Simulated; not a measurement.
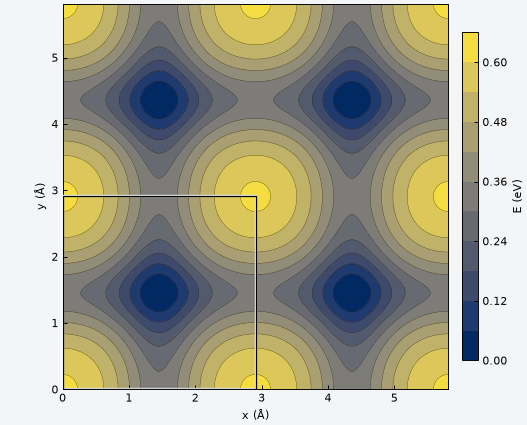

Cl on a Ti(100) slab cut from the Fm-3m phase, its upper half relaxed before the scan (12 atoms of substrate and one adsorbate in a 2 × 2 cell). Cl is moved over the surface cell; relaxed at each place: the height of the adsorbate's atoms; substrate rigid; the origin of the map has the adsorbate above Ti9. Places are given modulo a cell vector. The map is drawn in real space over the plane of the surface. The scan uses a 6 × 6 grid; 10 points were computed and 26 follow by symmetry. Places are given in fractions of the 1 × 1 surface cell. All energies are given in eV relative to the lowest grid point. Method: DFT PBE, scalar-relativistic, plane waves, PAW. Settings: cutoff 420 eV, k-mesh 5×5×1, gaussian smearing 0.1 eV, no spin polarisation.

In the figure: filled contours, the outline of one cell of the 2 × 2 shown. Between grid points the surface is interpolated.

The lowest grid point is at a fourfold hollow over a second-layer Ti atom, (3/6, 3/6) of the cell vectors. No other kind of well shows on this grid. The highest grid point, the top site over a surface Ti atom, (0/6, 0/6) of the cell vectors, lies 0.609 eV above the lowest. On the interpolated surface the easiest way out of the lowest well to its copy in the next cell or period passes a barrier of about 0.31 eV. At the lowest point the adsorbate has 4 Ti at 2.67 Å as nearest neighbours, at the highest 1 Ti at 2.31 Å. Its relaxed height above the top atom is 1.70 Å at the lowest and 2.31 Å at the highest point.

Cl is replaced by O; all else is set up alike. The runs have no spin polarisation; a magnetic state may lie lower.

### What will the new map look like?

The lowest place stays at a fourfold hollow over a second-layer Ti atom, (3/6, 3/6) of the cell vectors. The span from the lowest to the highest grid point grows from 0.609 to 2.671 eV. The easiest pass out of the lowest well goes from about 0.31 to about 1.5 eV on the interpolated surfaces. In the new map: at the lowest point the adsorbate has 4 Ti at 2.09 Å as nearest neighbours, at the highest 1 Ti at 1.69 Å. Its relaxed height above the top atom is 0.39 Å at the lowest and 1.69 Å at the highest point.

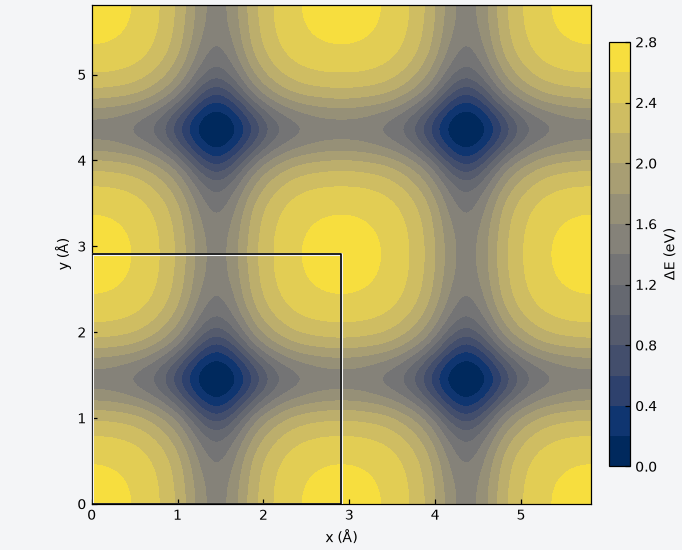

The map after the change, on a colour scale of its own. The picture shows filled contours, the outline of one cell of the 2 × 2 shown. Between grid points the surface is interpolated.

PAW datasets: the set soft_1.

Of two timed runs behind this (inputs of 13 atoms), the shorter took 7.4 min of wall time and the longer 16 min, on 4 threads of Arm Neoverse V1 or Arm Neoverse V2. Launch command: `dft run input.yaml --threads 4 --pin off --max-ram 12288MiB --backend cpu --events-out ev --progress --plain --runs-dir out`. The hosts were shared, and the program was a development build.
